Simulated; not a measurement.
## What a change does: single-point calculation on ZnSnO3

System: ZnSnO3 (R3c, 40 atoms in the cell).
Method of run 1: DFT PBE, scalar-relativistic, plane waves, PAW, no spin polarisation.

The structure derives from a Materials Project entry. Text and figures count atoms from 1; the logs count them from 0 in places.

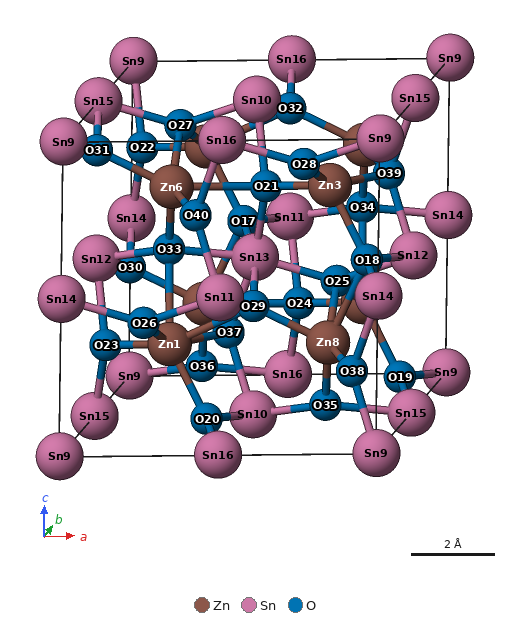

Figure 1. The input geometry (ball-and-stick view of the cell of the calculation, seen slightly off an axis; atoms are numbered from 1 in the order of the input). An atom can appear more than once, as a periodic image.

The input, run 1:
```yaml
crystal:
  lattice:
    - [-5.3422875542, -3.0843711575, 4.7366376234]
    - [5.3422875542, -3.0843711575, 4.7366376234]
    - [0.0, 6.168742315, 4.7366376234]
  atoms:
    - { symbol: Zn, position: [0.2833957693, 0.2833957693, 0.2833957693] }
    - { symbol: Zn, position: [0.7833957693, 0.7833957693, 0.2833957693] }
    - { symbol: Zn, position: [0.7833957693, 0.2833957693, 0.7833957693] }
    - { symbol: Zn, position: [0.2833957693, 0.7833957693, 0.7833957693] }
    - { symbol: Zn, position: [0.7833957693, 0.7833957693, 0.7833957693] }
    - { symbol: Zn, position: [0.2833957693, 0.2833957693, 0.7833957693] }
    - { symbol: Zn, position: [0.2833957693, 0.7833957693, 0.2833957693] }
    - { symbol: Zn, position: [0.7833957693, 0.2833957693, 0.2833957693] }
    - { symbol: Sn, position: [0.0018587139, 0.0018587139, 0.0018587139] }
    - { symbol: Sn, position: [0.5018587139, 0.5018587139, 0.0018587139] }
    - { symbol: Sn, position: [0.5018587139, 0.0018587139, 0.5018587139] }
    - { symbol: Sn, position: [0.0018587139, 0.5018587139, 0.5018587139] }
    - { symbol: Sn, position: [0.5018587139, 0.5018587139, 0.5018587139] }
    - { symbol: Sn, position: [0.0018587139, 0.0018587139, 0.5018587139] }
    - { symbol: Sn, position: [0.0018587139, 0.5018587139, 0.0018587139] }
    - { symbol: Sn, position: [0.5018587139, 0.0018587139, 0.0018587139] }
    - { symbol: O, position: [0.4100215255, 0.7499832172, 0.5533397741] }
    - { symbol: O, position: [0.9100215255, 0.2499832172, 0.5533397741] }
    - { symbol: O, position: [0.9100215255, 0.7499832172, 0.0533397741] }
    - { symbol: O, position: [0.4100215255, 0.2499832172, 0.0533397741] }
    - { symbol: O, position: [0.5533397741, 0.4100215255, 0.7499832172] }
    - { symbol: O, position: [0.0533397741, 0.9100215255, 0.7499832172] }
    - { symbol: O, position: [0.0533397741, 0.4100215255, 0.2499832172] }
    - { symbol: O, position: [0.5533397741, 0.9100215255, 0.2499832172] }
    - { symbol: O, position: [0.7499832172, 0.5533397741, 0.4100215255] }
    - { symbol: O, position: [0.2499832172, 0.0533397741, 0.4100215255] }
    - { symbol: O, position: [0.2499832172, 0.5533397741, 0.9100215255] }
    - { symbol: O, position: [0.7499832172, 0.0533397741, 0.9100215255] }
    - { symbol: O, position: [0.5533397741, 0.2499832172, 0.4100215255] }
    - { symbol: O, position: [0.0533397741, 0.7499832172, 0.4100215255] }
    - { symbol: O, position: [0.0533397741, 0.2499832172, 0.9100215255] }
    - { symbol: O, position: [0.5533397741, 0.7499832172, 0.9100215255] }
    - { symbol: O, position: [0.2499832172, 0.4100215255, 0.5533397741] }
    - { symbol: O, position: [0.7499832172, 0.9100215255, 0.5533397741] }
    - { symbol: O, position: [0.7499832172, 0.4100215255, 0.0533397741] }
    - { symbol: O, position: [0.2499832172, 0.9100215255, 0.0533397741] }
    - { symbol: O, position: [0.4100215255, 0.5533397741, 0.2499832172] }
    - { symbol: O, position: [0.9100215255, 0.0533397741, 0.2499832172] }
    - { symbol: O, position: [0.9100215255, 0.5533397741, 0.7499832172] }
    - { symbol: O, position: [0.4100215255, 0.0533397741, 0.7499832172] }
basis:
  ecutwfc: 420
  xc_grid: 2
kpoints:
  mp_grid: { grid: [2, 2, 2], shift: [0.5, 0.5, 0.5] }
hamiltonian:
  xc: pbe
scf:
  occupations: { method: gaussian, width: 0.01 }
output:
  forces: true
  stress: true
  eigenvalues: true
  write_density: true
  write_potential: true
  elf: true
  volumetric_format: npy
```

Command:
```bash
dft run input.yaml --threads 4 --pin off --max-ram 10240MiB --backend cpu --events-out ev --progress --plain --runs-dir out
```

Hardware: 4 threads of Intel Xeon (Granite Rapids), 32 GiB of memory available, shared host.

Output, shortened to warnings, some set-up lines, iterations and results (run 1):
```
Basis set: ecut = 420 eV, 9093 PW (Γ), exchange–correlation on 108×108×108 points (8 copies of the dense FFT grid, shifted against one another)
Symmetry: 24 space group operations
k-points: 2 of 8 (time reversal used)
Initial density: superposition of atomic densities (neutral atoms: chi_scale 0, normalization atom), corrected by the library's trained network
[...]
SCF iter   1: F=—  HF=-88364.932885 eV  |F-HF|=—  |Δ(HF+E_count)|=         —  Δρ=1.57e-3  dr2=7.15e-3  ethr=1.77e-3  ⟨swp⟩=5.5  Hψ=1688  notcnv=0  defer=31
SCF iter   2: F=—  HF=-88364.941406 eV  |F-HF|=—  |Δ(HF+E_count)|=   8.52e-3  Δρ=7.16e-4  dr2=1.50e-3  ethr=2.03e-6  ⟨swp⟩=2.0  Hψ=858  notcnv=0  defer=72
SCF iter   3: F=—  HF=-88364.942567 eV  |F-HF|=—  |Δ(HF+E_count)|=   1.16e-3  Δρ=2.98e-4  dr2=3.92e-4  ethr=4.25e-7  ⟨swp⟩=2.0  Hψ=551  notcnv=0  defer=72
SCF iter   4: F=—  HF=-88364.942771 eV  |F-HF|=—  |Δ(HF+E_count)|=   2.03e-4  Δρ=1.13e-4  dr2=2.58e-5  ethr=1.11e-7  ⟨swp⟩=2.0  Hψ=584  notcnv=0  defer=72
SCF iter   5: F=—  HF=-88364.942885 eV  |F-HF|=—  |Δ(HF+E_count)|=   1.15e-4  Δρ=3.48e-5  dr2=4.40e-6  ethr=7.34e-9  ⟨swp⟩=2.0  Hψ=583  notcnv=0  defer=72
SCF iter   6: F=—  HF=-88364.942887 eV  |F-HF|=—  |Δ(HF+E_count)|=   1.33e-6  Δρ=1.22e-5  dr2=6.36e-7  ethr=1.25e-9  ⟨swp⟩=2.0  Hψ=569  notcnv=0  defer=72
SCF iter   7: F=-88364.942887 eV  HF=-88364.942887 eV  |F-HF|=1.67e-8  |Δ(HF+E_count)|=   4.12e-7  Δρ=2.62e-6  dr2=2.87e-8  ethr=2.84e-11  ⟨swp⟩=16.0  Hψ=3366  notcnv=0
SCF 1 converged in 7 iterations: F = -88364.942887 eV  dr2 = 2.87e-8
SCF converged after 7 iterations
Free energy (F): -88364.942887 eV
Harris-Foulkes:  -88364.942887 eV  (|F-HF|=1.67e-8)
Internal energy: -88364.942887 eV  (E = F + TS)
E sigma→0 (E₀):  -88364.942887 eV
Fermi energy:    9.811880 eV
--- Per-component energies (eV) ---
  E_band       = -73.225234
  E_kinetic    = 6753.950879
  E_local      = -26216.966925  (includes V_loc(G=0)·N_el)
  E_nonlocal   = 5884.688420
  E_hartree    = 12000.020316
  E_xc         = -5891.943348
  E_vxc        = -3405.109833  (∫ρ·V_xc dr)
  E_paw        = -51642.528779  (= ΣΔE_a)
  E_vpaw       = -7089.872394  (= ΣTr[D̂ρ^β])
  E_aug_tail   = 0.055228  (compensation charges beyond the density's cutoff)
  E_ewald      = -29252.218679
  E_smearing   = -0.000000  (= −TS)
  E_closure    = 0.000000  (closes the sum)
  Σ components = -88364.942887   (vs F -88364.942887, Δ=0.00e0)
--- Forces (eV/Å), atoms counted from 1 ---
  atom   1  Zn    -0.00000000     0.00000000    -0.00069763
  atom   2  Zn    -0.00000000     0.00000000    -0.00069763
  atom   3  Zn    -0.00000000     0.00000000    -0.00069763
  atom   4  Zn    -0.00000000     0.00000000    -0.00069763
  atom   5  Zn     0.00000000     0.00000000    -0.00069763
  atom   6  Zn     0.00000000    -0.00000000    -0.00069763
  atom   7  Zn     0.00000000     0.00000000    -0.00069763
  atom   8  Zn     0.00000000     0.00000000    -0.00069763
  atom   9  Sn     0.00000000    -0.00000000     0.00198834
  atom  10  Sn     0.00000000    -0.00000000     0.00198834
  atom  11  Sn     0.00000000    -0.00000000     0.00198834
  atom  12  Sn     0.00000000    -0.00000000     0.00198834
  atom  13  Sn    -0.00000000    -0.00000000     0.00198834
  atom  14  Sn    -0.00000000    -0.00000000     0.00198834
  atom  15  Sn    -0.00000000    -0.00000000     0.00198834
  atom  16  Sn    -0.00000000    -0.00000000     0.00198834
  atom  17  O     -0.00255884     0.00145686    -0.00044111
  atom  18  O     -0.00255884     0.00145686    -0.00044111
  atom  19  O     -0.00255884     0.00145686    -0.00044111
  atom  20  O     -0.00255884     0.00145686    -0.00044111
  atom  21  O      0.00001774    -0.00294445    -0.00044111
  atom  22  O      0.00001774    -0.00294445    -0.00044111
  atom  23  O      0.00001774    -0.00294445    -0.00044111
  atom  24  O      0.00001774    -0.00294445    -0.00044111
  atom  25  O      0.00254110     0.00148759    -0.00044111
  atom  26  O      0.00254110     0.00148759    -0.00044111
  atom  27  O      0.00254110     0.00148759    -0.00044111
  atom  28  O      0.00254110     0.00148759    -0.00044111
  atom  29  O     -0.00254110     0.00148759    -0.00044111
  atom  30  O     -0.00254110     0.00148759    -0.00044111
[...]
```

The input of run 2 differs as follows (lines with − go, lines with + come):
```diff
+  pseudopotentials: { kind: paw, source: dft }
+  mixing: { algorithm: anderson, beta: 0.7 }
-  write_density: true
-  write_potential: true
-  elf: true
-  volumetric_format: npy
```

Predict how the results change.

The total energies belong to different models, so their difference says nothing on which is more stable or more accurate. The gap on the mesh goes from 2.49 to 2.41 eV. The pressure goes from −0.01 to 1.24 GPa. The largest force goes from 0.003 to 0.272 eV/Å. The SCF takes 11 iterations against 7. On the same kind of shared host run 2 took about 1.4 times as long. The two runs start from different initial densities, which also moves the count.

Output, shortened to warnings, some set-up lines, iterations and results (run 2):
```
Warning: basis.ecutwfc = 420 eV is below the records' recommended 930 eV, and the density's cutoff is lower with it unless basis.ecutrho_ratio is high enough to keep the records' density cutoff: compare with a run at a higher cutoff
Basis set: ecut = 420 eV, 9093 PW (Γ), exchange–correlation on 120×120×120 points (8 copies of the dense FFT grid, shifted against one another)
Symmetry: 24 space group operations
k-points: 2 of 8 (time reversal used)
Initial density: superposition of atomic densities (chi_scale 0.1, normalization cell, long waves kept (reshape's long-wave potential 0.01 eV rms))
[...]
SCF iter   1: F=—  HF=-151241.948952 eV  |F-HF|=—  |Δ(HF+E_count)|=         —  Δρ=1.37e-1  dr2=4.65e1  ethr=3.10e-3  ⟨swp⟩=6.0  Hψ=1961  notcnv=0
SCF iter   2: F=—  HF=-151231.484040 eV  |F-HF|=—  |Δ(HF+E_count)|=    1.05e1  Δρ=6.82e-2  dr2=8.19e0  ethr=3.10e-3  ⟨swp⟩=3.0  Hψ=1160  notcnv=0  defer=88  κ⁻¹=1.0e0(r=1)
SCF iter   3: F=—  HF=-151227.736101 eV  |F-HF|=—  |Δ(HF+E_count)|=    3.75e0  Δρ=3.40e-2  dr2=3.31e0  ethr=1.71e-3  ⟨swp⟩=2.0  Hψ=1112  notcnv=0  defer=68  κ⁻¹=1.2e-1(r=2)
SCF iter   4: F=—  HF=-151226.844917 eV  |F-HF|=—  |Δ(HF+E_count)|=   8.91e-1  Δρ=1.25e-2  dr2=3.07e-1  ethr=6.90e-4  ⟨swp⟩=2.0  Hψ=1112  notcnv=0  defer=68  κ⁻¹=6.5e-3(r=3)
SCF iter   5: F=—  HF=-151226.774650 eV  |F-HF|=—  |Δ(HF+E_count)|=   7.03e-2  Δρ=4.40e-3  dr2=4.21e-2  ethr=6.40e-5  ⟨swp⟩=2.0  Hψ=1042  notcnv=0  defer=68  κ⁻¹=5.0e-4(r=4)
SCF iter   6: F=—  HF=-151226.777773 eV  |F-HF|=—  |Δ(HF+E_count)|=   3.12e-3  Δρ=5.03e-4  dr2=9.82e-4  ethr=8.78e-6  ⟨swp⟩=2.0  Hψ=960  notcnv=0  defer=68  κ⁻¹=1.6e-5(r=5)
SCF iter   7: F=—  HF=-151226.778974 eV  |F-HF|=—  |Δ(HF+E_count)|=   1.20e-3  Δρ=4.48e-4  dr2=4.12e-4  ethr=2.05e-7  ⟨swp⟩=2.0  Hψ=954  notcnv=0  defer=68  κ⁻¹=8.0e-7(r=6)
SCF iter   8: F=—  HF=-151226.779050 eV  |F-HF|=—  |Δ(HF+E_count)|=   7.60e-5  Δρ=3.47e-5  dr2=4.57e-6  ethr=8.58e-8  ⟨swp⟩=2.0  Hψ=952  notcnv=0  defer=68  κ⁻¹=5.5e-8(r=7)
SCF iter   9: F=—  HF=-151226.780701 eV  |F-HF|=—  |Δ(HF+E_count)|=   1.65e-3  Δρ=2.62e-5  dr2=1.39e-6  ethr=9.53e-10  ⟨swp⟩=2.0  Hψ=952  notcnv=0  defer=68  κ⁻¹=1.1e-7(r=7)
SCF iter  10: F=—  HF=-151226.780701 eV  |F-HF|=—  |Δ(HF+E_count)|=   4.43e-7  Δρ=1.32e-5  dr2=4.11e-7  ethr=2.90e-10  ⟨swp⟩=2.0  Hψ=512  notcnv=0  defer=68  κ⁻¹=1.4e-8(r=7)
SCF iter  11: F=-151226.780701 eV  HF=-151226.780701 eV  |F-HF|=1.56e-8  |Δ(HF+E_count)|=   4.92e-8  Δρ=3.61e-6  dr2=2.56e-8  ethr=2.08e-11  ⟨swp⟩=7.5  Hψ=2212  notcnv=0
SCF 1 converged in 11 iterations: F = -151226.780701 eV  dr2 = 2.56e-8
SCF converged after 11 iterations
Stability not checked: this state was not tested for a lower state beside it, because the mixer in use, unlike msr1, does not test its closes by its own steps (another_mixer; see scf.mixing.algorithm and scf.lower_state_search)
Free energy (F): -151226.780701 eV
Harris-Foulkes:  -151226.780701 eV  (|F-HF|=1.56e-8)
Internal energy: -151226.780701 eV  (E = F + TS)
E sigma→0 (E₀):  -151226.780701 eV
Fermi energy:    11.532841 eV
--- Per-component energies (eV) ---
  E_band       = -9913.877849
  E_kinetic    = 16780.716397
  E_local      = -99967.457871  (includes V_loc(G=0)·N_el)
  E_nonlocal   = 11434.166454
  E_hartree    = 38689.354870
  E_xc         = -5095.061372
  E_vxc        = -6598.433326  (∫ρ·V_xc dr)
  E_paw        = -51902.194533  (= ΣΔE_a)
  E_vpaw       = -8941.540364  (= ΣTr[D̂ρ^β])
  E_aug_tail   = 0.001751  (compensation charges beyond the density's cutoff)
  E_ewald      = -61166.306397
  E_smearing   = -0.000000  (= −TS)
  E_closure    = 0.000000  (closes the sum)
  Σ components = -151226.780701   (vs F -151226.780701, Δ=0.00e0)
--- Forces (eV/Å), atoms counted from 1 ---
  atom   1  Zn    -0.00000000    -0.00000000     0.18375199
  atom   2  Zn    -0.00000000    -0.00000000     0.18375199
  atom   3  Zn    -0.00000000    -0.00000000     0.18375199
  atom   4  Zn    -0.00000000    -0.00000000     0.18375199
  atom   5  Zn    -0.00000000    -0.00000000     0.18375199
  atom   6  Zn    -0.00000000    -0.00000000     0.18375199
  atom   7  Zn    -0.00000000    -0.00000000     0.18375199
  atom   8  Zn    -0.00000000    -0.00000000     0.18375199
  atom   9  Sn     0.00000000    -0.00000000    -0.00465147
  atom  10  Sn     0.00000000    -0.00000000    -0.00465147
  atom  11  Sn     0.00000000    -0.00000000    -0.00465147
  atom  12  Sn     0.00000000    -0.00000000    -0.00465147
  atom  13  Sn    -0.00000000    -0.00000000    -0.00465147
  atom  14  Sn    -0.00000000    -0.00000000    -0.00465147
  atom  15  Sn    -0.00000000    -0.00000000    -0.00465147
  atom  16  Sn    -0.00000000    -0.00000000    -0.00465147
  atom  17  O      0.19175612    -0.18324101    -0.05970161
  atom  18  O      0.19175612    -0.18324101    -0.05970161
  atom  19  O      0.19175612    -0.18324101    -0.05970161
  atom  20  O      0.19175612    -0.18324101    -0.05970161
  atom  21  O      0.06281331     0.25768617    -0.05970161
  atom  22  O      0.06281331     0.25768617    -0.05970161
  atom  23  O      0.06281331     0.25768617    -0.05970161
  atom  24  O      0.06281331     0.25768617    -0.05970161
  atom  25  O     -0.25456942    -0.07444516    -0.05970161
  atom  26  O     -0.25456942    -0.07444516    -0.05970161
[...]
```

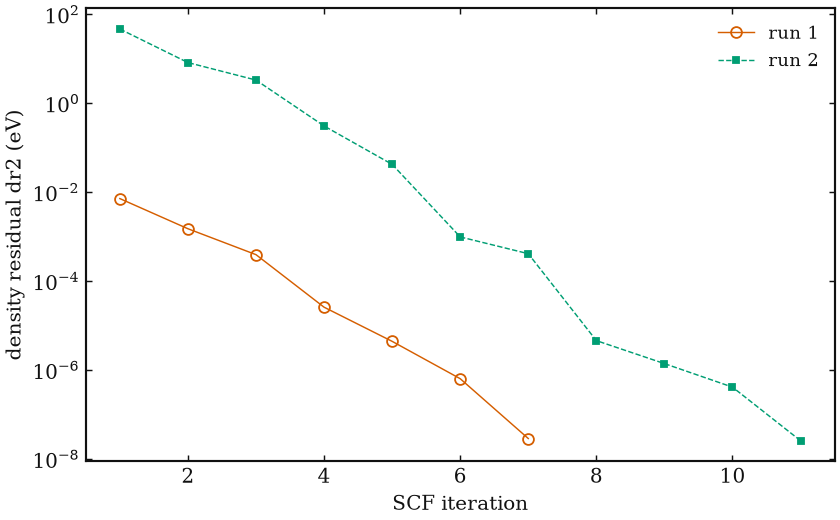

Figure 2. Convergence of the two runs: density residual dr2 against the SCF iteration. Run 1 takes 7 iterations in all, and run 2 takes 11.

The two runs side by side:

| quantity | run 1 | run 2 |
| --- | --- | --- |
| outcome | converged | converged |
| free energy per atom (eV) | −2209.1236 | −3780.6695 |
| gap on the mesh (eV) | 2.49 | 2.41 |
| pressure (GPa) | −0.01 | 1.24 |
| largest force (eV/Å) | 0.003 | 0.272 |
| SCF iterations | 7 | 11 |
| irreducible k-points | 2 | 2 |
| plane waves at Γ | 9093 | 9093 |
| wall time (shared host) | 5.5 s | 7.7 s |

For run 2: These settings are looser than, or depart from, a standard set-up, so the numbers are not reference values for this system. Warnings: the cutoff is below the recommended one. The mesh needn't hold the band edges, so the true gap of this method can differ.
